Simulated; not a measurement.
# GeS: what the fields show

```
Ge S
1.0
     0.00000    0.00000   -3.79550
    -3.81179    0.00000    0.00000
     0.00000   10.55123    0.00000
Ge S
4 4
Direct
  0.50000 0.50000 0.62108
  0.50000 0.00000 0.12108
  0.00000 0.50000 0.36944
  0.00000 0.00000 0.86944
  0.50000 0.50000 0.85592
  0.50000 0.00000 0.35592
  0.00000 0.50000 0.14408
  0.00000 0.00000 0.64408
```

Space group Amm2; a structure from a database of computed crystals, not necessarily the ambient phase; changed on purpose from its base cell (atom 1 (Ge) moved -0.100 A towards its neighbour atom 3 (S) at 2.378 A); not relaxed (largest force 0.5 eV/Å).

Level of theory: DFT PBEsol, scalar-relativistic, plane waves, PAW.

The density is the valence pseudo-density of a PAW calculation; it isn't the true density close to the nuclei.

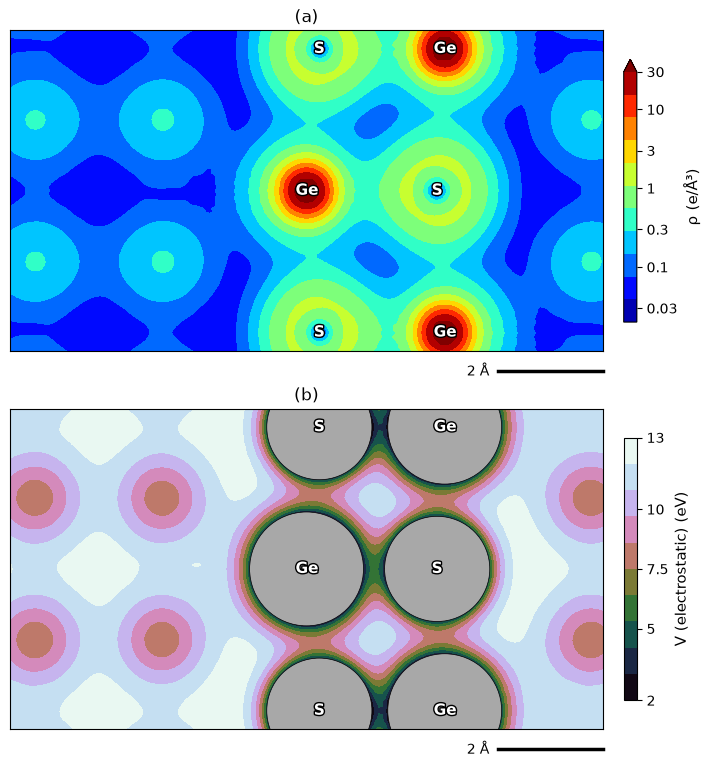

Figure 1. (a) valence charge density (pseudo); (b) electrostatic potential (local pseudopotential plus Hartree) felt by an electron on the (110) plane of the conventional cell. Grey discs cover the atomic cores in the potential map.

Interpret the plot.

The plane passes through Ge and S nuclei. Ge–S (2.38 Å): ρ is about 0.54 e/Å³ halfway. Ge–S (2.48 Å): ρ at the midpoint is about 0.47 e/Å³. Ge–S (2.70 Å): the density is about 0.3 e/Å³ at the midpoint. Between the atoms the lowest density in this plane is 0.04 e/Å³. Outside the cores the potential energy rises away from the atoms and is highest about 1.8 Å from the nearest atoms; its zero is arbitrary.

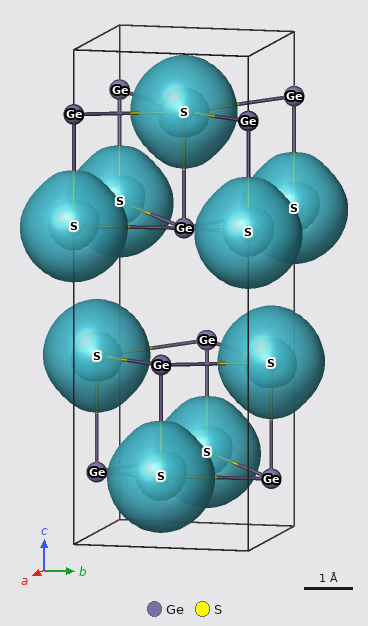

Figure 2. Isosurface of the electron localisation function at 0.7 (cyan), seen slightly off an axis. Core shells and regions of very low density are left out. Sticks mark near contacts.

Where are the electrons localised?

The surface consists of two regions on S in which the atom's valence shell and bonds are merged and two regions wrapped around S (the valence shell of each), counted in one cell of 8 atoms. Any copies at cell faces, edges or corners count once. Along the contacts the grid gives the following. Ge–S (2.38 Å): the ELF peaks at about 0.85 in the valence shell of S, 0.8 Å from its nucleus, and is about 0.70 at the midpoint. Ge–S (2.48 Å): the ELF peaks at about 0.85 in the valence shell of S, 0.8 Å from its nucleus, and is about 0.65 at the midpoint.

The PBEsol single point behind this (4 atoms in its input) took 36 s of wall time on one thread of Arm Neoverse V2, with a peak memory of 0.5 GiB. The command was `dft run input.yaml --threads 1 --pin off --max-ram 2560MiB --backend cpu --events-out ev --progress --plain --runs-dir out`. The host was shared, and the program was a development build.
